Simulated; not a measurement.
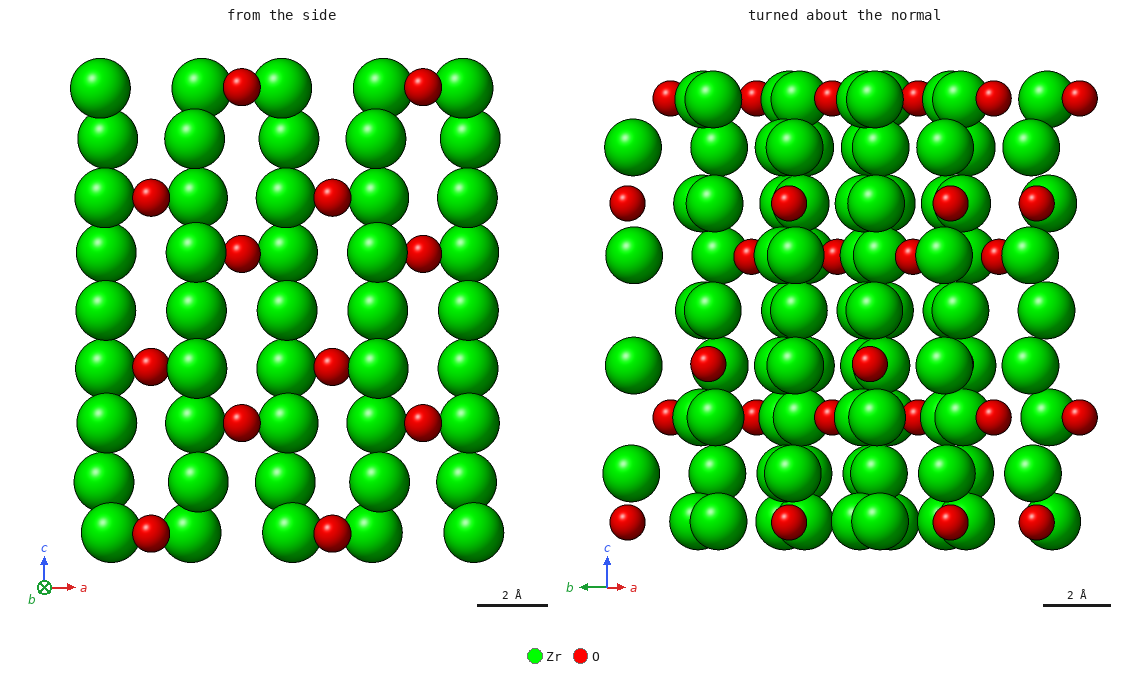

A spheres-only picture of a periodic slab, seen from the side and turned about the normal. The surface normal points up in side views; the vacuum is left out. 2×2 cells are drawn in the plane, with atoms at the edges repeated.

The cell holds 18 Zr, 6 O. The slab was cut from bulk Zr3O (P6_322).

Q: How is each face terminated?

A: The top face ends in O and Zr, the bottom face in O and Zr. The two faces are alike.

Q: Estimate the thickness.

A: About 13 Å from the lowest to the highest atom.

Q: Count the planes and say what each contains, starting at the top.

A: Nine planes: Zr2O / Zr / Zr2O / Zr2O / Zr / Zr2O / Zr2O / Zr / Zr2O.

Q: Which lattice plane is parallel to the surface?

A: (1 0 0).

Setup: unnamed code, DFT PBE, scalar-relativistic, plane waves, PAW; a 420 eV plane-wave basis, k-grid 7×6×1, Gaussian smearing of 0.1 eV, no spin polarisation.

Q: Estimate the work function for the two faces.

A: 3.01 eV on both faces.

It goes back to a structure based on an entry of the Crystallography Open Database, from which, or from its relaxed cell, a slab was cut. The atoms were relaxed in a fixed cell with DFT PBE, scalar-relativistic, plane waves, PAW.

Cost: the PBE relaxation behind this (24 atoms in its input) took 13 min of wall time on 2 threads of Intel Xeon 6975P-C (Granite Rapids), with a peak memory of 2.9 GiB. Command: `dft run input.yaml --threads 2 --pin off --max-ram 5120MiB --backend cpu --events-out ev --progress --plain --runs-dir out`. The host was shared, so the time is rough. The program was a development build.
